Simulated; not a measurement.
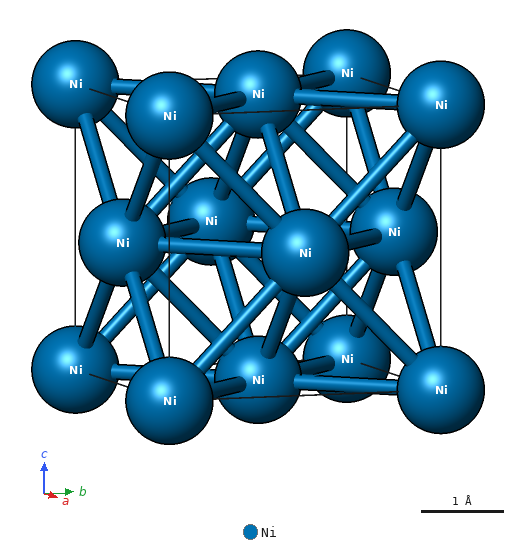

This is a crystal of Ni (set up in Fm-3m). The picture is a ball-and-stick view of the conventional cell (2 times the calculation's cell), seen slightly off an axis. Lengths and directions refer to the drawn axes.

Computed with DFT PBE, scalar-relativistic, plane waves, PAW. (plane-wave cutoff 420 eV; k-point mesh 20 × 20 × 14; occupations gaussian; smearing width 0.1 eV; collinear spin)

Now this is done to it. Uniaxial strain along c, −2.0 %, is applied. The a and b axes and the atoms are relaxed.

The input:
```yaml
crystal:
  lattice:
    - [1.7680569522, 1.7680569522, 0.0]
    - [-1.7680569522, 1.7680569522, 0.0]
    - [0.0, 0.0, 3.448150872]
  atoms:
    - { symbol: Ni, position: [0.0, 0.0, 0.0], spin: 0.75 }
    - { symbol: Ni, position: [0.5, 0.5, 0.5], spin: 0.75 }
basis:
  ecutwfc: 420
kpoints:
  mp_grid: { grid: [20, 20, 14] }
hamiltonian:
  xc: pbe
scf:
  occupations: { method: gaussian, width: 0.1 }
output:
  forces: true
  stress: true
  eigenvalues: true
  populations: true
magnetization:
  spin_polarized: true
relax:
  adjacent_minimum: "off"
  f_tol: 0.008
  max_steps: 40
  cell: { stress_tol: 0.015, fix: [c, angles] }
```

Command:
```bash
dft run input.yaml --threads 1 --pin off --max-ram 2560MiB --backend cpu --events-out ev --progress --plain --runs-dir out
```

What is the effect?

Answer. The volume changes by −0.5 %, with a = b 3.519 → 3.545 Å (+0.8 %), c 3.519 → 3.448 Å (−2.0 %). The atoms keep their places relative to the cell (all moves are under 0.005 Å). Some distances before and after: Ni–Ni 2.488 → 2.473 to 2.507 Å. The space group (tolerance 0.01 Å) goes from Fm-3m (No. 225) to I4/mmm (No. 139). It costs 2.2 meV per atom. The pressure goes from 0.0 to 1.1 GPa. The principal stresses (compression positive) are 3.2 GPa along c and none across it. The absolute magnetisation per cell goes from 1.47 to 1.45 μB (net moment 1.28 and 1.27 μB). It is metallic before and after.

Drawn alike, the variant:

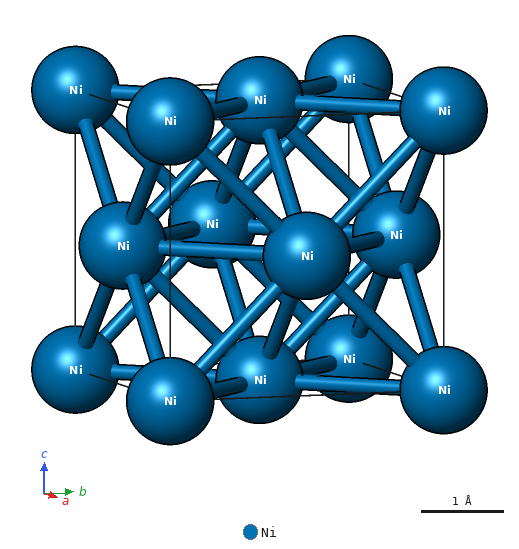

Wall times with 2 atoms in the input, where recorded: PBE single point, 33 s; PBE cell relaxation, 1.8 min. They ran on one thread of Intel Xeon Platinum 8375C (Ice Lake). This isn't a like-for-like benchmark. The hosts were shared with other jobs. The program was a development build.
